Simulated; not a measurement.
## Two runs on Rh

System: Rh (1 atom in the cell).
Method of run A: DFT PBEsol, scalar-relativistic, plane waves, PAW, no spin polarisation.

The structure was made by swapping elements on the sites of another compound; it need not be a known phase. Text and figures count atoms from 1; the logs count them from 0 in places.

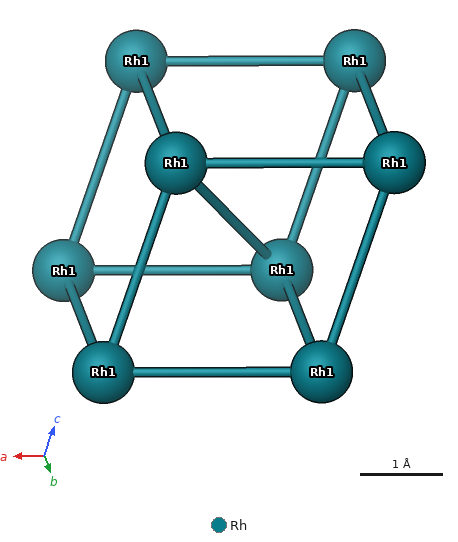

Figure 1. The structure (ball-and-stick view of the cell of the calculation, seen at an oblique angle; atoms are numbered from 1 in the order of the input). Near neighbours in the crystal (not all of them lie inside the picture): Rh has 8 Rh at 2.71 Å.

**The input, run A**
```yaml
crystal:
  lattice:
    - [-1.56609214, 1.56609214, 1.56609214]
    - [1.56609214, -1.56609214, 1.56609214]
    - [1.56609214, 1.56609214, -1.56609214]
  atoms:
    - { symbol: Rh, position: [0.0, 0.0, 0.0] }
basis:
  ecutwfc: 420
kpoints:
  mp_grid: { grid: [18, 18, 18] }
hamiltonian:
  xc: pbesol
scf:
  occupations: { method: gaussian, width: 0.1 }
output:
  forces: true
  stress: true
  eigenvalues: true
```

Command:
```bash
dft run input.yaml --threads 1 --pin off --max-ram 1331MiB --backend cpu --events-out ev --progress --plain --runs-dir out
```

Hardware: 1 thread of an x86-64 CPU, shared host.

**Output, shortened to warnings, some set-up lines, iterations and results (run A)**
```
Basis set: ecut = 420 eV, 321 PW (Γ), exchange–correlation on 40×40×40 points (8 copies of the dense FFT grid, shifted against one another)
Symmetry: 48 space group operations
k-points: 195 of 5832
Initial density: superposition of atomic densities (neutral atoms: chi_scale 0, normalization atom), corrected by the library's trained network
[...]
SCF iter   1: F=—  HF=-6338.256750 eV  |F-HF|=—  |Δ(HF+E_count)|=         —  Δρ=9.53e-3  dr2=1.23e-2  ethr=1.77e-3  ⟨swp⟩=4.9  Hψ=13767  notcnv=0
SCF iter   2: F=—  HF=-6338.253705 eV  |F-HF|=—  |Δ(HF+E_count)|=   3.04e-3  Δρ=4.25e-3  dr2=1.84e-3  ethr=7.22e-5  ⟨swp⟩=2.6  Hψ=5621  notcnv=0  defer=17
SCF iter   3: F=—  HF=-6338.253147 eV  |F-HF|=—  |Δ(HF+E_count)|=   5.58e-4  Δρ=1.42e-3  dr2=6.31e-5  ethr=1.08e-5  ⟨swp⟩=2.1  Hψ=3430  notcnv=0  defer=17
SCF iter   4: F=—  HF=-6338.253102 eV  |F-HF|=—  |Δ(HF+E_count)|=   4.46e-5  Δρ=1.09e-4  dr2=7.86e-7  ethr=3.71e-7  ⟨swp⟩=2.3  Hψ=4226  notcnv=0  defer=17
SCF iter   5: F=-6338.253102 eV  HF=-6338.253102 eV  |F-HF|=2.66e-8  |Δ(HF+E_count)|=   1.84e-7  Δρ=3.43e-5  dr2=5.11e-8  ethr=4.62e-9  ⟨swp⟩=2.4  Hψ=4087  notcnv=0  defer=17
SCF iter   6: F=-6338.253102 eV  HF=-6338.253102 eV  |F-HF|=8.39e-10  |Δ(HF+E_count)|=   1.31e-8  Δρ=7.10e-6  dr2=1.79e-9  ethr=3.01e-10  ⟨swp⟩=3.0  Hψ=8331  notcnv=0
SCF 1 converged in 6 iterations: F = -6338.253102 eV  dr2 = 1.79e-9
SCF converged after 6 iterations
Free energy (F): -6338.253102 eV
Harris-Foulkes:  -6338.253102 eV  (|F-HF|=8.39e-10)
Internal energy: -6338.237560 eV  (E = F + TS)
E sigma→0 (E₀):  -6338.245331 eV
Entropy (-TS):   -0.015542 eV (-15.542 meV/atom)
Fermi energy:    19.087632 eV
--- Per-component energies (eV) ---
  E_band       = -130.174627
  E_kinetic    = 570.624814
  E_local      = -1701.582635  (includes V_loc(G=0)·N_el)
  E_nonlocal   = 357.686719
  E_hartree    = 595.631179
  E_xc         = -219.017153
  E_vxc        = -275.829998  (∫ρ·V_xc dr)
  E_paw        = -3524.269731  (= ΣΔE_a)
  E_vpaw       = -272.337977  (= ΣTr[D̂ρ^β])
  E_aug_tail   = 0.000857  (compensation charges beyond the density's cutoff)
  E_ewald      = -2417.587809
  E_core_change = 0.276200  (= ΣΔE_core)
  E_smearing   = -0.015542  (= −TS)
  E_closure    = -0.000000  (closes the sum)
  Σ components = -6338.253102   (vs F -6338.253102, Δ=0.00e0)
--- Forces (eV/Å), atoms counted from 1 ---
  atom   1  Rh    -0.00000000    -0.00000000    -0.00000000
  max |Σ_I F_I| component: 3.24e-32 eV/Å
--- Stress (GPa, compression-positive) ---
      -20.965197      -0.000000       0.000000
        0.000000     -20.965197      -0.000000
        0.000000       0.000000     -20.965197
  P = ⅓ Tr σ = -20.9652 GPa (-209.652 kbar)
```

For run B the input was changed thus:
```diff
-  mp_grid: { grid: [18, 18, 18] }
+  mp_grid: { grid: [8, 8, 8] }
```

How does run B compare with run A?

The free energy of run B is 2.4 meV per atom higher, which measures how much it depends on this numerical setting. The number of SCF iterations is the same. The irreducible k-points go from 195 to 29.

**Output, shortened to warnings, some set-up lines, iterations and results (run B)**
```
Basis set: ecut = 420 eV, 321 PW (Γ), exchange–correlation on 40×40×40 points (8 copies of the dense FFT grid, shifted against one another)
Symmetry: 48 space group operations
k-points: 29 of 512
Initial density: superposition of atomic densities (neutral atoms: chi_scale 0, normalization atom), corrected by the library's trained network
[...]
SCF iter   1: F=—  HF=-6338.254581 eV  |F-HF|=—  |Δ(HF+E_count)|=         —  Δρ=9.71e-3  dr2=1.33e-2  ethr=1.77e-3  ⟨swp⟩=5.0  Hψ=2024  notcnv=0
SCF iter   2: F=—  HF=-6338.251300 eV  |F-HF|=—  |Δ(HF+E_count)|=   3.28e-3  Δρ=4.31e-3  dr2=1.79e-3  ethr=7.79e-5  ⟨swp⟩=2.6  Hψ=845  notcnv=0  defer=2
SCF iter   3: F=—  HF=-6338.250742 eV  |F-HF|=—  |Δ(HF+E_count)|=   5.58e-4  Δρ=1.45e-3  dr2=6.56e-5  ethr=1.05e-5  ⟨swp⟩=2.1  Hψ=503  notcnv=0  defer=2
SCF iter   4: F=—  HF=-6338.250694 eV  |F-HF|=—  |Δ(HF+E_count)|=   4.75e-5  Δρ=9.72e-5  dr2=4.94e-7  ethr=3.86e-7  ⟨swp⟩=2.4  Hψ=631  notcnv=0  defer=2
SCF iter   5: F=-6338.250694 eV  HF=-6338.250694 eV  |F-HF|=7.63e-9  |Δ(HF+E_count)|=   1.03e-7  Δρ=2.64e-5  dr2=2.36e-8  ethr=2.90e-9  ⟨swp⟩=2.3  Hψ=507  notcnv=0  defer=2
SCF iter   6: F=-6338.250694 eV  HF=-6338.250694 eV  |F-HF|=2.52e-10  |Δ(HF+E_count)|=   2.89e-9  Δρ=5.40e-6  dr2=7.46e-10  ethr=1.39e-10  ⟨swp⟩=2.8  Hψ=1239  notcnv=0
SCF 1 converged in 6 iterations: F = -6338.250694 eV  dr2 = 7.46e-10
SCF converged after 6 iterations
Free energy (F): -6338.250694 eV
Harris-Foulkes:  -6338.250694 eV  (|F-HF|=2.52e-10)
Internal energy: -6338.235655 eV  (E = F + TS)
E sigma→0 (E₀):  -6338.243175 eV
Entropy (-TS):   -0.015039 eV (-15.039 meV/atom)
Fermi energy:    19.076796 eV
--- Per-component energies (eV) ---
  E_band       = -130.280705
  E_kinetic    = 570.568980
  E_local      = -1701.400062  (includes V_loc(G=0)·N_el)
  E_nonlocal   = 357.659055
  E_hartree    = 595.512247
  E_xc         = -219.013357
  E_vxc        = -275.824959  (∫ρ·V_xc dr)
  E_paw        = -3524.251764  (= ΣΔE_a)
  E_vpaw       = -272.309356  (= ΣTr[D̂ρ^β])
  E_aug_tail   = 0.000856  (compensation charges beyond the density's cutoff)
  E_ewald      = -2417.587809
  E_core_change = 0.276200  (= ΣΔE_core)
  E_smearing   = -0.015039  (= −TS)
  E_closure    = 0.000000  (closes the sum)
  Σ components = -6338.250694   (vs F -6338.250694, Δ=0.00e0)
--- Forces (eV/Å), atoms counted from 1 ---
  atom   1  Rh    -0.00000000     0.00000000    -0.00000000
  max |Σ_I F_I| component: 4.21e-32 eV/Å
--- Stress (GPa, compression-positive) ---
      -20.994380      -0.000000      -0.000000
       -0.000000     -20.994380       0.000000
       -0.000000       0.000000     -20.994380
  P = ⅓ Tr σ = -20.9944 GPa (-209.944 kbar)
```

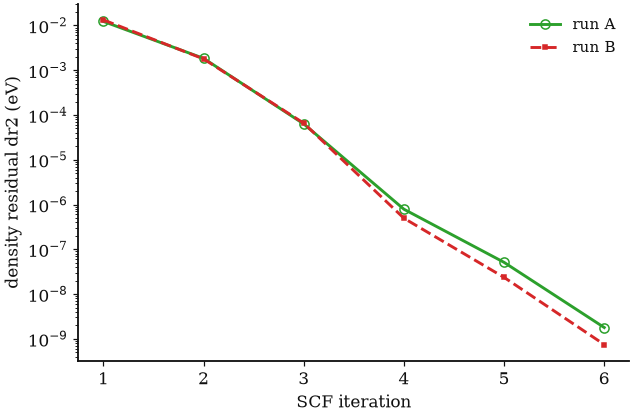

Figure 2. Convergence of the two runs: density residual dr2 against the SCF iteration. Run A takes 6 iterations in all, and run B takes 6.

**The two runs side by side**

| quantity | run A | run B |
| --- | --- | --- |
| outcome | converged | converged |
| free energy per atom (eV) | −6338.2531 | −6338.2507 |
| energy per atom, smearing taken to zero (eV) | −6338.2453 | −6338.2432 |
| gap on the mesh (eV) | 0.00 | 0.00 |
| pressure (GPa) | −20.97 | −20.99 |
| largest force (eV/Å) | 0.000 | 0.000 |
| SCF iterations | 6 | 6 |
| irreducible k-points | 195 | 29 |
| plane waves at Γ | 321 | 321 |
| wall time (shared host) | 4 s | 0.91 s |

For both runs: The cell is under a tension of 21 GPa at this level, so it is not at its volume of zero pressure.
